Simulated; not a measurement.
**Run report: MgS, geometry relaxation**

- system: MgS (F-43m, 2 atoms in the cell)
- method: DFT LDA, scalar-relativistic, plane waves, PAW, no spin polarisation

The structure derives from a Materials Project entry.

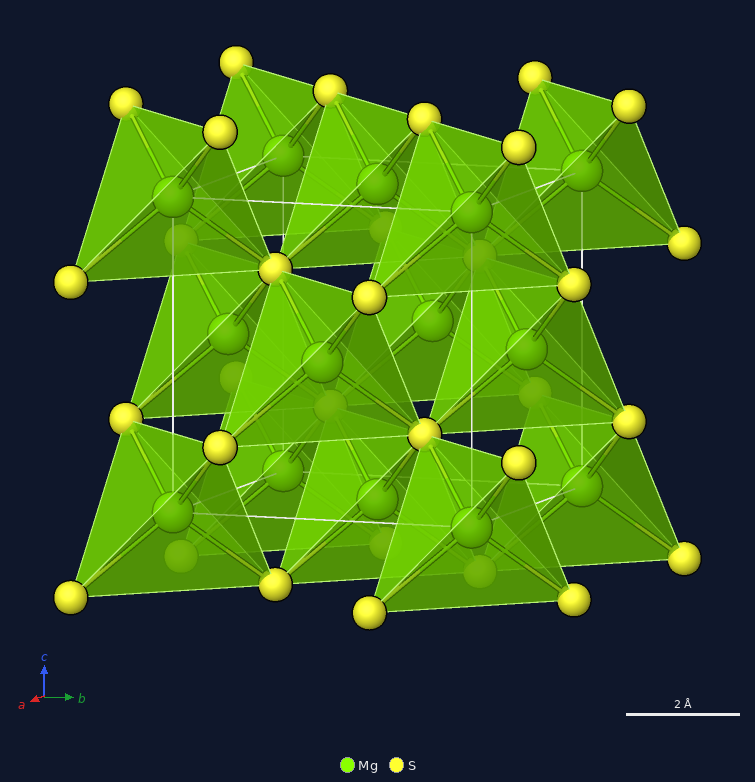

Figure 1. The structure as given in the input (polyhedral view of the cell 4 times as large as that of the calculation, set on its symmetry axes, seen slightly off an axis; polyhedra are completed across the faces of the cell). An atom can appear more than once, as a periodic image.

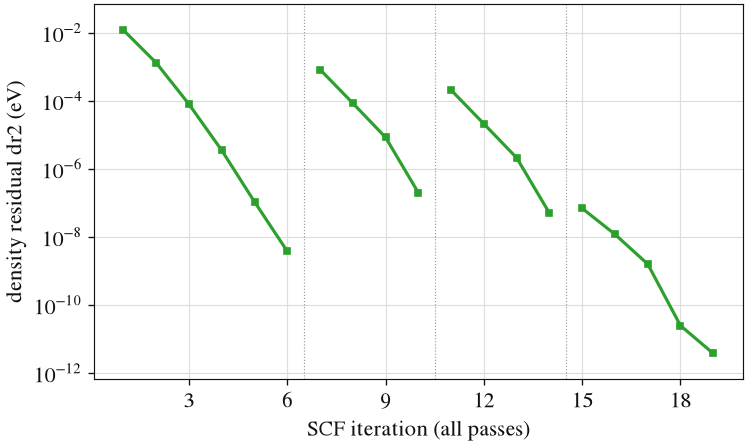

Figure 2. Convergence of the self-consistent field: density residual dr2 against the SCF iteration. The dotted lines part the SCF passes of the relaxation: geometry steps, rejected trials and re-solves on a re-selected basis. The passes take 6, 4, 4 and 5 iterations.

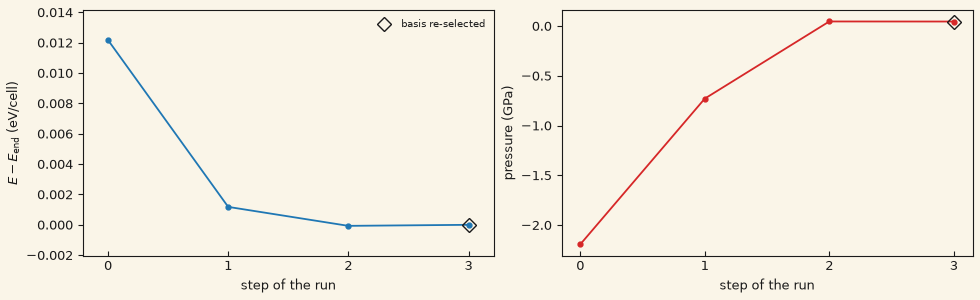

Figure 3. Progress of the relaxation, step by step (the first geometry is step 0 here and step 1 in the log).

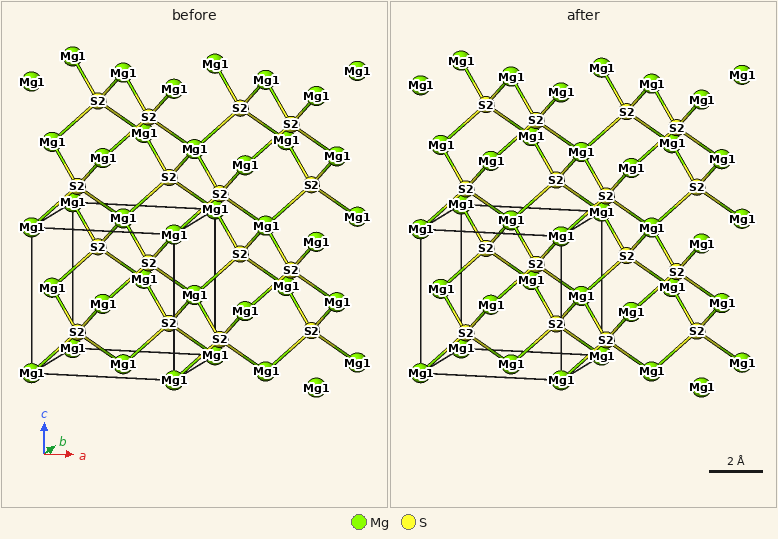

Figure 4. Before (left) and after (right) the relaxation, at one scale (ball-and-stick view of the cell 4 times as large as that of the calculation, set on its symmetry axes, repeated 2 × 1 × 2, seen slightly off an axis). The atoms keep their places relative to the cell (all moves are under 0.005 Å). The drawn cell changes as follows: a = b = c 5.666 → 5.592 Å (−1.3 %); the volume changes by −3.9 %. Among the contacts that change: Mg1–S2 2.454 → 2.422 Å. The space group stays F-43m (No. 216). After 2 geometry steps the energy has fallen by 12.2 meV per cell of the calculation. All forces vanish by symmetry, so only the cell relaxes. The pressure goes from −2.19 to 0.05 GPa. A last SCF at the same geometry on a re-selected plane-wave basis shifts the energy by +0.1 meV per cell of the calculation. (Atoms are counted from 1 in the order of the input.)

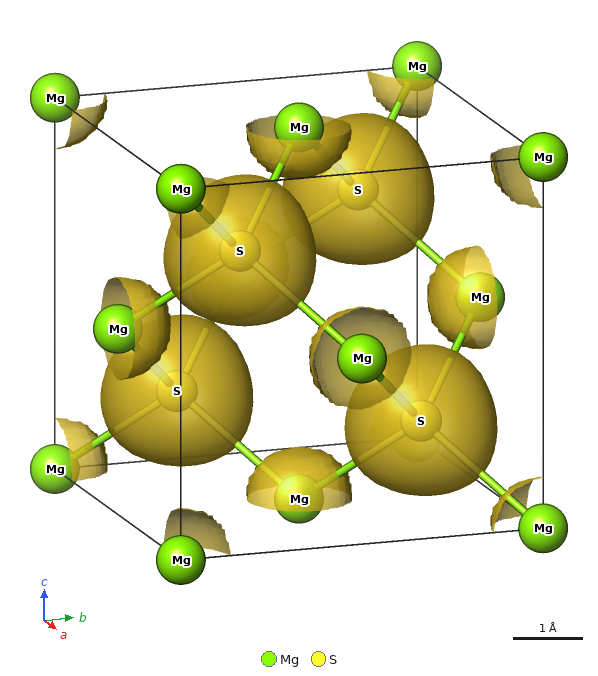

Figure 5. Isosurface of the valence pseudo-density at 0.4 e/Å³ (yellow), seen slightly off an axis. Sticks mark near contacts. The outline is the cell set on symmetry axes. At this value the density breaks into separate islands; it holds about 75 % of the electrons treated as valence (semicore included). It is pinched off along the Mg–S (2.42 Å) contacts. On the grid the lowest density along these lines, outside the cores, is 0.28 e/Å³ (Mg–S, 2.42 Å). The fields are those of the smooth PAW valence density.

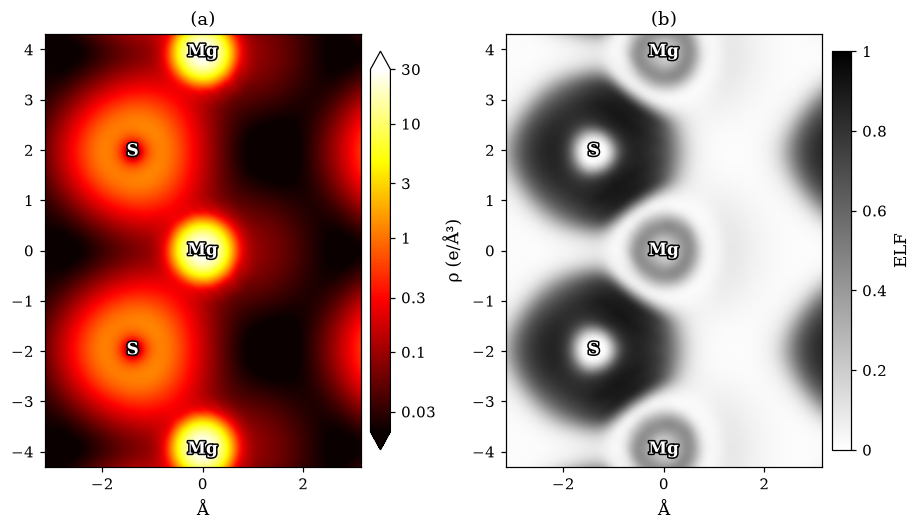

Figure 6. (a) valence electron density; (b) ELF on the (011) plane of the conventional cell. Mg–S (2.42 Å): the density is about 0.38 e/Å³ at the midpoint; the ELF is about 0.80 at the midpoint. Away from the nuclei the density in this plane falls to 0.01 e/Å³ at its lowest.

The input that produced these results follows, with the program's output.

## Input file
```yaml
crystal:
  lattice:
    - [0.0, 2.8331200468, 2.8331200468]
    - [2.8331200468, 0.0, 2.8331200468]
    - [2.8331200468, 2.8331200468, 0.0]
  atoms:
    - { symbol: Mg, position: [0.0, 0.0, 0.0] }
    - { symbol: S, position: [0.75, 0.75, 0.75] }
basis:
  ecutwfc: 420
kpoints:
  mp_grid: { grid: [8, 8, 8] }
hamiltonian:
  xc: lda
scf:
  occupations: { method: gaussian, width: 0.02 }
output:
  forces: true
  stress: true
  eigenvalues: true
  write_density: true
  write_potential: true
  elf: true
  volumetric_format: npy
relax:
  adjacent_minimum: "off"
  f_tol: 0.005
  max_steps: 80
  cell: { stress_tol: 0.05 }
```

Launched with:
```bash
dft run input.yaml --threads 1 --pin off --max-ram 1228MiB --backend cpu --events-out ev --progress --plain --runs-dir out
```

## Log
```
Engine: dft, aarch64-unknown-linux-gnu
Pseudopotentials: kind: paw
Pseudopotential: Mg, paw, valence charge 10, recommended cutoff 420 eV (normal), Mg.paw
Pseudopotential: S, paw, valence charge 6, recommended cutoff 420 eV (normal), S.paw
Functional definition: SPW92
  exchange = slater_x
  correlation = pw_c
Crystal: 2 atoms, lattice volume = 45.480 Å³
Basis set: ecut = 420 eV, 893 PW (Γ)
Bands: 12, of which v1, the nominal top of the filled ones, is band 8 counted from 1 (7 counted from 0)
Symmetry: 24 space group operations
Space group: F-43m (ITA 216), of the structure as read, at distance tolerance 3.6e-5 Å
k-points: 29 of 512 (time reversal used)
Non-local potential: Mg, projectors of the file, l = 0: 3, l = 1: 2, l = 2: 1
Non-local potential: S, projectors of the file, l = 0: 2, l = 1: 2, l = 2: 2
PAW form: soft (Blöchl's): semilocal exchange-correlation on the pseudo side does not see the compensation charge
PAW frozen core: Mg, regenerated for the run's functional, and the local potential with it (the file was generated under x = pbe(κ = 0.804, μ = 0.2195149727645171), c = pbe(β = 0.06672455060314922))
PAW frozen core: S, regenerated for the run's functional, and the local potential with it (the file was generated under x = pbe(κ = 0.804, μ = 0.2195149727645171), c = pbe(β = 0.06672455060314922))
PAW one-centre angular grid: Mg, 110 points (default); XC on 64 Gauss nodes
PAW one-centre angular grid: S, 110 points (default); XC on 64 Gauss nodes
Initial density: superposition of atomic densities (neutral atoms: chi_scale 0, normalization atom), corrected by the library's trained network
Initial wavefunctions: pseudopotential atomic-orbital guess
Functional: x = slater, c = lda
SCF iter   1: F=—  HF=-2774.000482 eV  |F-HF|=—  |Δ(HF+E_count)|=         —  Δρ=5.94e-3  dr2=1.19e-2  ethr=1.77e-3  ⟨swp⟩=6.6  Hψ=2282  notcnv=0
preconditioner: auto → none  [insulator: Δε(μ)=3.116 eV  Ē_g=10.901 eV  σ=0.020 eV  W_gap=1.00  n_scr=14 (ndim 8)  ℏωp=15.6 eV  f_vac=0.016  D(μ)=0.00/eV (n_scr^D=0)  ε∞_Penn≈3.0]
SCF iter   2: F=—  HF=-2773.993336 eV  |F-HF|=—  |Δ(HF+E_count)|=   7.15e-3  Δρ=2.35e-3  dr2=1.30e-3  ethr=7.42e-5  ⟨swp⟩=2.9  Hψ=919  notcnv=0
SCF iter   3: F=—  HF=-2773.992711 eV  |F-HF|=—  |Δ(HF+E_count)|=   6.25e-4  Δρ=4.35e-4  dr2=7.92e-5  ethr=8.12e-6  ⟨swp⟩=2.0  Hψ=464  notcnv=0
SCF iter   4: F=—  HF=-2773.992693 eV  |F-HF|=—  |Δ(HF+E_count)|=   1.85e-5  Δρ=1.02e-4  dr2=3.48e-6  ethr=4.95e-7  ⟨swp⟩=2.0  Hψ=420  notcnv=0
SCF iter   5: F=—  HF=-2773.992692 eV  |F-HF|=—  |Δ(HF+E_count)|=   9.26e-7  Δρ=1.39e-5  dr2=1.07e-7  ethr=2.17e-8  ⟨swp⟩=2.0  Hψ=464  notcnv=0
SCF iter   6: F=-2773.992692 eV  HF=-2773.992692 eV  |F-HF|=9.71e-10  |Δ(HF+E_count)|=   1.00e-8  Δρ=3.30e-6  dr2=3.77e-9  ethr=6.25e-10  ⟨swp⟩=8.2  Hψ=1856  notcnv=0
SCF 1 converged in 6 iterations: F = -2773.992692 eV  dr2 = 3.77e-9
  greatest PAW one-centre occupation: 1.000 electrons in one spin orbital (limit 2), on the Mg atom at site 0 (counted from 0), in its partial waves of l = 1
relax step   1: F+E_penalty+E_count = -2773.99269183 eV  Δ(F+E_penalty+E_count) = +0.000e0 eV  max|allowed force component| = 1.180e-16 eV/Å  Δτ_max = 0.0000 Å  P = -2.194 GPa  Ω = 45.480 Å³  (6 SCF iters, dr2 threshold 1.00e-7 eV, accepted)
Crystal: 2 atoms, lattice volume = 44.294 Å³
Initial density: handed on by an earlier stage of this run
Initial wavefunctions: those handed on with the density
iter 1 solved again at ethr=5.25e-6 eV; its pass at ethr=3.10e-3 eV (dr2=8.41e-4 eV) is discarded
SCF iter   1: F=—  HF=-2774.004021 eV  |F-HF|=—  |Δ(HF+E_count)|=         —  Δρ=1.01e-3  dr2=8.30e-4  ethr=5.25e-6  ⟨swp⟩=1.0  Hψ=2622  notcnv=0
preconditioner: auto → none  [insulator: Δε(μ)=3.313 eV  Ē_g=11.077 eV  σ=0.020 eV  W_gap=1.00  n_scr=14 (ndim 8)  ℏωp=15.8 eV  f_vac=0.011  D(μ)=0.00/eV (n_scr^D=0)  ε∞_Penn≈3.0]
SCF iter   2: F=—  HF=-2774.003716 eV  |F-HF|=—  |Δ(HF+E_count)|=   3.05e-4  Δρ=3.72e-4  dr2=8.49e-5  ethr=5.19e-6  ⟨swp⟩=2.4  Hψ=472  notcnv=0
SCF iter   3: F=—  HF=-2774.003688 eV  |F-HF|=—  |Δ(HF+E_count)|=   2.81e-5  Δρ=1.27e-4  dr2=8.39e-6  ethr=5.31e-7  ⟨swp⟩=2.4  Hψ=454  notcnv=0
SCF iter   4: F=-2774.003686 eV  HF=-2774.003686 eV  |F-HF|=4.06e-9  |Δ(HF+E_count)|=   1.97e-6  Δρ=2.85e-5  dr2=1.98e-7  ethr=1.25e-9  ⟨swp⟩=8.6  Hψ=2477  notcnv=0
SCF 2 converged in 4 iterations: F = -2774.003686 eV  dr2 = 1.98e-7
relax step   2: F+E_penalty+E_count = -2774.00368583 eV  Δ(F+E_penalty+E_count) = -1.099e-2 eV  max|allowed force component| = 2.429e-17 eV/Å  Δτ_max = 0.0000 Å  P = -0.729 GPa  Ω = 44.294 Å³  energy of the carried Pulay correction = +5.061e-5 eV  (4 SCF iters, dr2 threshold 2.00e-7 eV, accepted)
Crystal: 2 atoms, lattice volume = 43.727 Å³
Basis set: ecut = 420 eV, 869 PW (Γ)
iter 1 solved again at ethr=1.34e-6 eV; its pass at ethr=3.10e-3 eV (dr2=2.14e-4 eV) is discarded
SCF iter   1: F=—  HF=-2774.005018 eV  |F-HF|=—  |Δ(HF+E_count)|=         —  Δρ=5.05e-4  dr2=2.06e-4  ethr=1.34e-6  ⟨swp⟩=2.3  Hψ=2543  notcnv=0
preconditioner: auto → none  [insulator: Δε(μ)=3.374 eV  Ē_g=11.134 eV  σ=0.020 eV  W_gap=1.00  n_scr=14 (ndim 8)  ℏωp=15.9 eV  f_vac=0.011  D(μ)=0.00/eV (n_scr^D=0)  ε∞_Penn≈3.0]
SCF iter   2: F=—  HF=-2774.004944 eV  |F-HF|=—  |Δ(HF+E_count)|=   7.38e-5  Δρ=1.90e-4  dr2=2.10e-5  ethr=1.29e-6  ⟨swp⟩=2.3  Hψ=442  notcnv=0
SCF iter   3: F=—  HF=-2774.004937 eV  |F-HF|=—  |Δ(HF+E_count)|=   7.74e-6  Δρ=6.54e-5  dr2=2.11e-6  ethr=1.32e-7  ⟨swp⟩=2.4  Hψ=459  notcnv=0
SCF iter   4: F=-2774.004936 eV  HF=-2774.004936 eV  |F-HF|=1.05e-9  |Δ(HF+E_count)|=   4.58e-7  Δρ=1.44e-5  dr2=5.00e-8  ethr=1.25e-9  ⟨swp⟩=7.1  Hψ=1988  notcnv=0
SCF 3 converged in 4 iterations: F = -2774.004936 eV  dr2 = 5.00e-8
relax step   3: F+E_penalty+E_count = -2774.00493622 eV  Δ(F+E_penalty+E_count) = -1.250e-3 eV  max|allowed force component| = 1.081e-16 eV/Å  Δτ_max = 0.0000 Å  P = +0.046 GPa  Ω = 43.727 Å³  energy of the carried Pulay correction = +7.531e-5 eV  (4 SCF iters, dr2 threshold 2.00e-7 eV, accepted)
Initial wavefunctions: pseudopotential atomic-orbital guess (no wavefunctions were taken with the density)
iter 1 solved again at ethr=2.89e-6 eV; its pass at ethr=3.10e-3 eV (dr2=4.63e-4 eV) is discarded
SCF iter   1: F=—  HF=-2774.004868 eV  |F-HF|=—  |Δ(HF+E_count)|=         —  Δρ=2.18e-5  dr2=6.90e-8  ethr=2.89e-6  ⟨swp⟩=3.0  Hψ=2993  notcnv=0
eigensolver tolerance schedule: the retry pair's looser diagonalisation over-reported the residual by 6705.72 of it (diagonalisation noise at an unbounded share of the residual, at the tolerance the schedule requests for it); recorded, not acted on — ethr = c·dr2/N_el stays at c = 1.0e-1
preconditioner: auto → none  [insulator: Δε(μ)=3.369 eV  Ē_g=11.130 eV  σ=0.020 eV  W_gap=1.00  n_scr=14 (ndim 8)  ℏωp=15.9 eV  f_vac=0.011  D(μ)=0.00/eV (n_scr^D=0)  ε∞_Penn≈3.0]
SCF iter   2: F=—  HF=-2774.004868 eV  |F-HF|=—  |Δ(HF+E_count)|=   1.24e-7  Δρ=9.86e-6  dr2=1.19e-8  ethr=4.32e-10  ⟨swp⟩=2.9  Hψ=636  notcnv=0
SCF iter   3: F=—  HF=-2774.004868 eV  |F-HF|=—  |Δ(HF+E_count)|=   8.88e-9  Δρ=2.59e-6  dr2=1.59e-9  ethr=7.43e-11  ⟨swp⟩=2.2  Hψ=433  notcnv=0
SCF iter   4: F=—  HF=-2774.004868 eV  |F-HF|=—  |Δ(HF+E_count)|=  6.09e-11  Δρ=3.36e-7  dr2=2.47e-11  ethr=9.92e-12  ⟨swp⟩=2.0  Hψ=457  notcnv=0
SCF iter   5: F=-2774.004868 eV  HF=-2774.004868 eV  |F-HF|=0.00e0  |Δ(HF+E_count)|=  4.55e-12  Δρ=1.47e-7  dr2=3.75e-12  ethr=1.00e-12  ⟨swp⟩=5.0  Hψ=1276  notcnv=0
SCF 4 converged in 5 iterations: F = -2774.004868 eV  dr2 = 3.75e-12
relax step   4: F+E_penalty+E_count = -2774.00486777 eV  Δ(F+E_penalty+E_count) = +6.845e-5 eV  max|allowed force component| = 9.599e-17 eV/Å  Δτ_max = 0.0000 Å  P = +0.045 GPa  Ω = 43.727 Å³  stress off target by 4.53e-2 GPa  SCF on the basis re-selected at this cell (its energy is not comparable with the rows above)  (5 SCF iters)
basis re-selected at this cell: Δ(F+E_penalty+E_count) = +6.845e-5 eV, ΔP = -0.001 GPa vs the last step (what re-selecting the basis moved, of the pressure what is left beyond the Pulay correction that the steps carried, after the strain that the cell walked since its last selection, with what the two solves' SCF thresholds leave and, on support functions, any second-order correction that the steps lacked; it is no measure of the basis error at this ecutwfc). This SCF's stress stands 4.53e-2 GPa from its target on what of the cell is left free (relax.cell.stress_tol is 5.00e-2 GPa) and its largest allowed force component is 9.60e-17 eV/Å (relax.f_tol is 5.00e-3 eV/Å): within both
SCF converged after 5 iterations
Free energy (F): -2774.004868 eV
Harris-Foulkes:  -2774.004868 eV  (|F-HF|=0.00e0)
Internal energy: -2774.004868 eV  (E = F + TS)
E sigma→0 (E₀):  -2774.004868 eV
Fermi energy:    4.916586 eV
--- Per-component energies (eV) ---
  E_band       = -366.594270
  E_kinetic    = 185.172726
  E_local      = -1867.582735  (includes V_loc(G=0)·N_el)
  E_nonlocal   = 125.515662
  E_hartree    = 675.333493
  E_xc         = -126.119327
  E_vxc        = -126.560444  (∫ρ·V_xc dr)
  E_paw        = -839.978867  (= ΣΔE_a)
  E_vpaw       = -33.806504  (= ΣTr[D̂ρ^β])
  E_aug_tail   = 0.000002  (compensation charges beyond the density's cutoff)
  E_ewald      = -926.649499
  E_core_change = 0.303677  (= ΣΔE_core)
  E_smearing   = -0.000000  (= −TS)
  E_closure    = -0.000000  (closes the sum)
  Σ components = -2774.004868   (vs F -2774.004868, Δ=0.00e0)
--- Forces (eV/Å), atoms counted from 1 ---
  atom   1  Mg    -0.00000000     0.00000000     0.00000000
  atom   2  S      0.00000000    -0.00000000    -0.00000000
  max |Σ_I F_I| component: 1.32e-16 eV/Å
--- Stress (GPa, compression-positive) ---
        0.045265       0.000000      -0.000000
       -0.000000       0.045265       0.000000
       -0.000000       0.000000       0.045265
  P = ⅓ Tr σ = 0.0453 GPa (0.453 kbar)
--- Band table (eV; the first three rows and the last of 29) ---
  k-point 0: bands = ["-69.7417", "-37.1702", "-37.1702", "-37.1702", "-8.1479", "3.2321", "3.2321", "3.2321", "6.6010", "11.0646", "11.0646", "11.0646"]
  k-point 1: bands = ["-69.7417", "-37.1707", "-37.1703", "-37.1703", "-8.0513", "2.4996", "3.1756", "3.1756", "7.2915", "10.8815", "11.2476", "11.2476"]
  k-point 2: bands = ["-69.7416", "-37.1718", "-37.1704", "-37.1704", "-7.7999", "1.2562", "3.0488", "3.0488", "8.1325", "10.9588", "11.2752", "11.2752"]
  k-point 28: bands = ["-69.7416", "-37.1727", "-37.1720", "-37.1714", "-7.1287", "0.8033", "1.2567", "1.8002", "8.5959", "11.1795", "11.2640", "11.6808"]
--- Relaxed structure (3 steps of the walk, 3 accepted, 1 SCFs on fresh bases) ---
  F+E_penalty+E_count = -2774.00486777 eV   max|allowed force component| = 9.599e-17 eV/Å   (the final SCF, on the basis selected at the relaxed cell)
  cell:  # Å, volume = 43.7267 Å³
    - [3.261038101053178e-33, 2.796225562800696, 2.796225562800696]
    - [2.796225562800696, 1.2381754039936283e-32, 2.796225562800696]
    - [2.796225562800696, 2.796225562800696, 5.859677837829928e-33]
  atoms:
    - { symbol: Mg, position: [3.4839296612697927e-34, -3.030735558990795e-34, -6.712937640007649e-34] }
    - { symbol: S, position: [0.7499999999999999, 0.7499999999999999, 0.7499999999999999] }
```

## Trajectory as extended XYZ (Å, eV, eV/Å), 4 frames, from step=1 to step=4
```
2
Lattice="0.0000 2.8331 2.8331 2.8331 0.0000 2.8331 2.8331 2.8331 0.0000" Properties=species:S:1:pos:R:3:forces:R:3 step=1 energy=-2773.99269 pressure_GPa=-2.19
Mg    0.0000    0.0000    0.0000    0.0000   0.0000   0.0000
S     4.2497    4.2497    4.2497    0.0000   0.0000   0.0000
2
Lattice="0.0000 2.8083 2.8083 2.8083 0.0000 2.8083 2.8083 2.8083 0.0000" Properties=species:S:1:pos:R:3:forces:R:3 step=2 energy=-2774.00369 pressure_GPa=-0.73
Mg    0.0000    0.0000    0.0000    0.0000   0.0000   0.0000
S     4.2124    4.2124    4.2124    0.0000   0.0000   0.0000
2
Lattice="0.0000 2.7962 2.7962 2.7962 0.0000 2.7962 2.7962 2.7962 0.0000" Properties=species:S:1:pos:R:3:forces:R:3 step=3 energy=-2774.00494 pressure_GPa=0.05
Mg    0.0000    0.0000    0.0000    0.0000   0.0000   0.0000
S     4.1943    4.1943    4.1943    0.0000   0.0000   0.0000
2
Lattice="0.0000 2.7962 2.7962 2.7962 0.0000 2.7962 2.7962 2.7962 0.0000" Properties=species:S:1:pos:R:3:forces:R:3 step=4 energy=-2774.00487 pressure_GPa=0.05
Mg    0.0000    0.0000    0.0000    0.0000   0.0000   0.0000
S     4.1943    4.1943    4.1943    0.0000   0.0000   0.0000
```

## Key numbers

| quantity | value |
| --- | --- |
| outcome | converged |
| space group (tolerance 0.01 Å) | F-43m (216) |
| electrons treated | 16 |
| free energy | −2774.0049 eV |
| Fermi energy | 4.917 eV |
| gap on the k-point mesh | 3.37 eV |
| pressure | 0.05 GPa |
| final volume | 43.73 Å³ |
| largest force (length of the vector) at the end | under 0.001 eV/Å |
| final cell | a = 3.954 Å, b = 3.954 Å, c = 3.954 Å, α = 60.00°, β = 60.00°, γ = 60.00° |
| hardware | 1 thread of Arm Neoverse N1, 54 GiB of memory available, shared host |
| wall time | 12 s |
| peak memory | 0.28 GiB |
